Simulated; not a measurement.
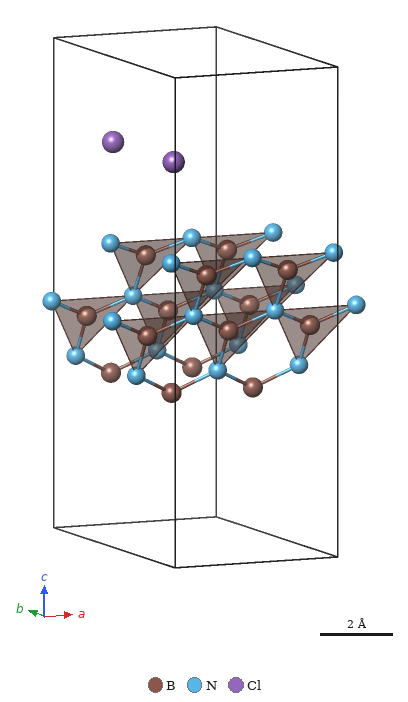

*The structure as given in the input (polyhedral view of the 1 × 2 repeat of the cell, with the vacuum cut short, seen slightly off an axis; polyhedra are completed across the faces of the cell). An atom can appear more than once, as a periodic image.*

**B6N6Cl: single-point calculation (part 1 of 3)**

- system: B6N6Cl (slab, 13 atoms in the cell)
- method: DFT PBEsol, scalar-relativistic, plane waves, PAW, PAW set soft_1, spin-polarised

The structure derives from a Materials Project entry. Figures and captions count atoms from 1; the log counts them from 0 in places.

The program's output:
```
Warning: [file] the record states the generating functional pbe (its physics header spells it `PBE`), which answers neither for hamiltonian.xc's functional nor for the pbesol family's — results may be inconsistent (PPs are generated against a specific XC)
Warning: [file] the record states the generating functional pbe (its physics header spells it `PBE`), which answers neither for hamiltonian.xc's functional nor for the pbesol family's — results may be inconsistent (PPs are generated against a specific XC)
Warning: [file] the record states the generating functional pbe (its physics header spells it `PBE`), which answers neither for hamiltonian.xc's functional nor for the pbesol family's — results may be inconsistent (PPs are generated against a specific XC)
Engine: dft, aarch64-unknown-linux-gnu
Pseudopotentials: kind: paw
Pseudopotential: B, paw, valence charge 3, recommended cutoff 420 eV (normal), [file]
Pseudopotential: N, paw, valence charge 5, recommended cutoff 420 eV (normal), [file]
Pseudopotential: Cl, paw, valence charge 7, recommended cutoff 420 eV (normal), [file]
Functional definition: PBEsol
  exchange = pbesol_x
  correlation = pbesol_c
Crystal: 13 atoms, lattice volume = 440.274 Å³
Basis set: ecut = 420 eV, 8563 PW (Γ), exchange–correlation on 72×60×288 points (8 copies of the dense FFT grid, shifted against one another)
Bands: 41, of which v1, the nominal top of the filled ones, is band 28 counted from 1 (27 counted from 0)
Symmetry: 1 space group operations
k-points: 22 of 42 (time reversal used)
Non-local potential: B, projectors of the file, l = 0: 2, l = 1: 2, l = 2: 1
Non-local potential: N, projectors of the file, l = 0: 2, l = 1: 2, l = 2: 1
Non-local potential: Cl, projectors of the file, l = 0: 2, l = 1: 2, l = 2: 1
PAW form: soft (Blöchl's): semilocal exchange-correlation on the pseudo side does not see the compensation charge
PAW frozen core: B, regenerated for the run's functional, and the local potential with it (the file was generated under x = pbe(κ = 0.804, μ = 0.2195149727645171), c = pbe(β = 0.06672455060314922))
PAW frozen core: N, regenerated for the run's functional, and the local potential with it (the file was generated under x = pbe(κ = 0.804, μ = 0.2195149727645171), c = pbe(β = 0.06672455060314922))
PAW frozen core: Cl, regenerated for the run's functional, and the local potential with it (the file was generated under x = pbe(κ = 0.804, μ = 0.2195149727645171), c = pbe(β = 0.06672455060314922))
PAW one-centre angular grid: B, 110 points (default); XC on 64 Gauss nodes
PAW one-centre angular grid: N, 110 points (default); XC on 64 Gauss nodes
PAW one-centre angular grid: Cl, 110 points (default); XC on 64 Gauss nodes
Starting moments: Σ|m| = 1 μB on 1 of 13 sites
Initial wavefunctions: pseudopotential atomic-orbital guess
Functional: x = pbesol(κ = 0.804, μ = 0.12345679012345678), c = pbesol(β = 0.046)
```

Cost: a run of the PBEsol single point behind this (13 atoms in its input) took 7.8 min of wall time on one thread of Arm Neoverse N1, with a peak memory of 0.95 GiB. Command: `dft run input.yaml --threads 1 --pin off --max-ram 3072MiB --backend cpu --events-out ev --progress --plain --runs-dir out`. The host was shared, so the time is rough. The program was a development build.
